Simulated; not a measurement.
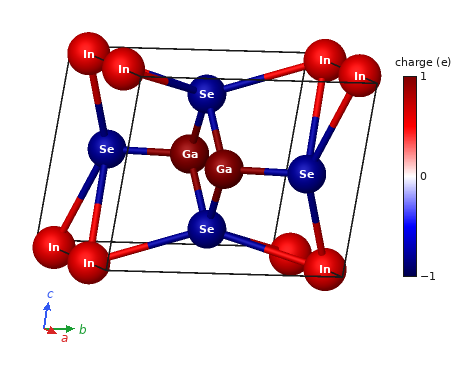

An orthographic ball-and-stick view of the structure, slightly off an axis. The edges of the cell (the run's own, in a reduced setting) are marked. The atoms of this InGaSe$_{2}$ cell are coloured by their Bader charge.

Results below were computed with DFT PBE, scalar-relativistic, plane waves, PAW; the settings were a 420 eV plane-wave basis, k-points about 0.16 Å⁻¹ apart, Gaussian smearing of 0.1 eV, no spin polarisation.

Q: Summarise the charge transfer.

A: Most positive: Ga; most negative: Se. Charges: about In +0.6 e; Ga +1.0 e; Se -0.8 e.

The model was built from a structure listed in the Materials Project. Earlier steps of the study, as a rule a relaxation of our own, may have changed the cell and positions, so they can lie some per cent off the listed ones. The program was used for an electronic-structure calculation on it.

Timing: the PBE single point behind this (8 atoms in its input) took 2.1 min of wall time on one thread of AMD EPYC 9R45 (Zen 5), with a peak memory of 1.4 GiB. The host was shared with other jobs. The program was a development build.
